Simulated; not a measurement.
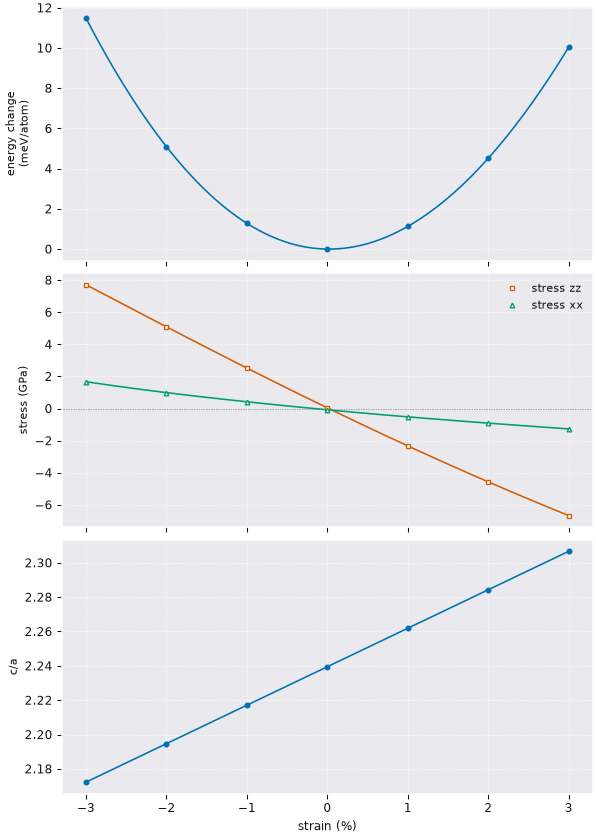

Plotted: energy change, stress zz, c/a and stress xx against strain for TiAl₃, space group I4/mmm (No. 139).

Structure:
```xyz
8
Lattice="3.8240 0.0000 0.0000 0.0000 3.8240 0.0000 0.0000 0.0000 8.5638" Properties=species:S:1:pos:R:3 pbc="T T T"
Ti    0.0000    0.0000    0.0000
Ti    1.9120    1.9120    4.2819
Al    1.9120    1.9120    0.0000
Al    0.0000    1.9120    2.1410
Al    1.9120    0.0000    2.1410
Al    0.0000    0.0000    4.2819
Al    1.9120    0.0000    6.4229
Al    0.0000    1.9120    6.4229
```

Computed with an electronic-structure code: energy, stress and cell of a relaxed crystal along a series of strains, atoms and what the cell freedom names relaxed within the symmetry; stress is positive in compression; plane waves with PAW datasets, Γ-centred k mesh; energies extrapolated to zero smearing. Level: r2SCAN, no spin polarisation.

| setting | value |
| --- | --- |
| wave cutoff | 500 eV |
| k mesh | 10×10×4 |
| occupations | Gaussian |
| smearing width | 0.1 eV |
| strain kind | stretch along c with a and b held |
| cell freedom | cell held, only c stretched |

The stress yy equals the stress xx.

> Does the undistorted structure sit at the bottom of the curve?

Yes: the energy rises on both sides of the starting structure, which is therefore a minimum along this path.

> What does the stress zz do across the range?

It falls from 7.71 GPa at strain −3 % to −6.67 GPa at 3 %, and changes sign near 0 %.

The computed values:

```csv
strain (%),energy change (meV/atom),stress zz (GPa),c/a,stress xx (GPa)
-3,11.48,7.71,2.1723,1.67
-2,5.09,5.09,2.1947,0.99
-1,1.28,2.52,2.2171,0.42
0,0.00,0.04,2.2395,-0.08
1,1.13,-2.33,2.2619,-0.52
2,4.52,-4.57,2.2843,-0.91
3,10.05,-6.67,2.3067,-1.27
```

Timing: 7 timed runs behind this (r2SCAN single point; inputs of 8 atoms) needed 27 to 37 s of wall time each (median 28 s), on one thread of Arm Neoverse V2 or Intel Xeon Platinum 8488C (Sapphire Rapids). Launch command: `dft run input.yaml --threads 1 --pin off --max-ram 2560MiB --backend cpu --events-out ev --progress --plain --runs-dir out`. The hosts were shared, and the program was a development build.
